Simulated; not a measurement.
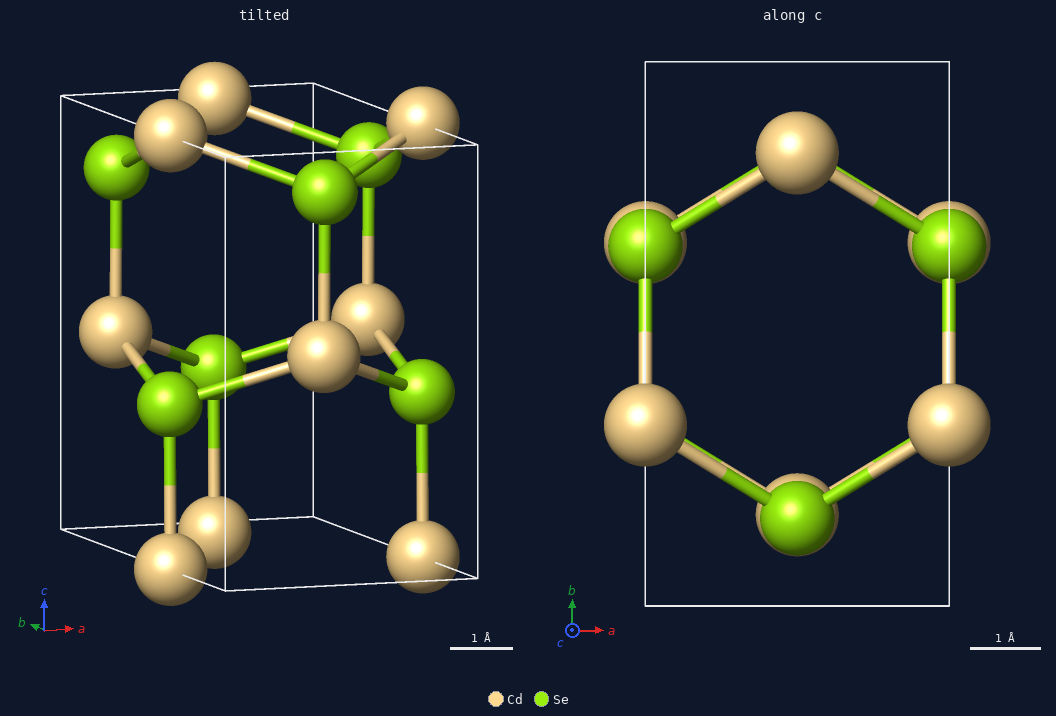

View slightly off an axis and along the c axis, drawn as a ball-and-stick model. The conventional unit cell is outlined; an atom on or near a face, edge or corner is repeated at each equivalent position.

CdSe, space group Cmc2_1 (No. 36), a = 4.341 Å, b = 7.779 Å, c = 7.077 Å, α = 90.00°, β = 90.00°, γ = 90.00°. The structure comes from a structure as deposited in the Crystallography Open Database. The cell was then strained or its atoms displaced on purpose. It was the input of a calculation with the program.

This one geometry was computed with an electronic-structure code (DFT, plane waves, PAW) at three levels of theory: PBE, r2SCAN and HSE06. It was relaxed with r2SCAN and then strained.

How does the band gap change with the level of theory?

PBE: a gap of 0.50 eV, direct; r2SCAN: a gap of 0.99 eV, direct; HSE06: a gap of 1.42 eV, direct.

Collect the results in a table.

| level | cutoff (eV) | k-mesh of the run's cell | gap (eV) | pressure (GPa) |
| --- | --- | --- | --- | --- |
| PBE | 420 | 12×12×4 | 0.50 | -0.2 |
| r2SCAN | 500 | 12×12×4 | 0.99 | -1.6 |
| HSE06 | 420 | 6×6×4 | 1.42 | -1.4 |

Gaps are taken on the k-mesh or band path of each run.

Wall-clock times with 4 atoms in the input: PBE single point, 14 s; r2SCAN single point, 31 s; HSE06 single point, 2.4 min. They ran on 4 threads of Arm Neoverse V2. This isn't a like-for-like benchmark. The hosts were shared with other jobs. The program was a development build.
